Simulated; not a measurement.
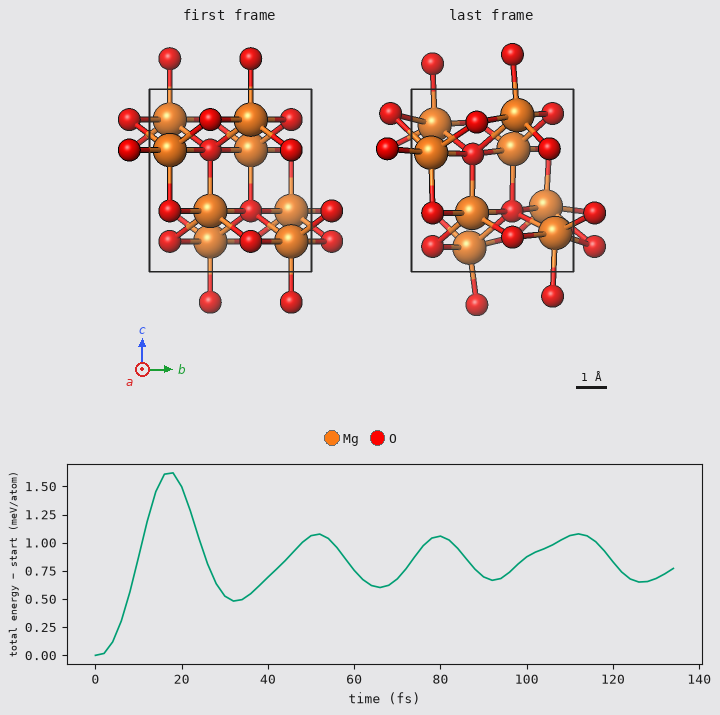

A Born-Oppenheimer molecular dynamics run of a 16-atom cell of MgO (set up in P6_3/mmc), 134 fs long. Style: ball-and-stick. Shown: the simulation cell, along the a axis. Bonds to atoms that aren't drawn are left out.

The calculation used an electronic-structure code, DFT PBEsol, scalar-relativistic, plane waves, PAW. Settings: plane-wave cutoff 420 eV; k-point mesh 2 × 2 × 2; Fermi-Dirac smearing 0.224 eV; volume 1.1 times that of the reference cell; constant energy (NVE); velocities drawn for 2600 K; time step 2 fs.

Question: Is this trajectory numerically sound?

Answer: The total energy stays between 0 and 1.6 meV per atom of its start. A straight-line fit has a slope that amounts to +0.081 meV per atom over 134 fs (under 0.1 % of the mean kinetic energy), and the ripple about it is 0.6 % of the kinetic energy's fluctuation. With a drift under 2 % and a ripple under 7 %, the integration is accurate. Over the second half the temperature averages 1333 K (spread ±225 K). The first frame carries almost no forces, so kinetic energy first flows into potential energy: the temperature drops from 2600 to 464 K within 20 fs, and without a thermostat its mean stays below the start. The potential energy in the second half lies on average 154 meV per atom above the first frame. The mean pressure there is −3.3 GPa.

The PBEsol dynamics run behind this (16 atoms in its input) took 1.8 min on 4 threads (processor not recorded). Launch command: `dft run input.yaml --threads 4 --pin off --max-ram 5120MiB --backend cpu --events-out ev --progress --plain --runs-dir out`. The program was a development build.
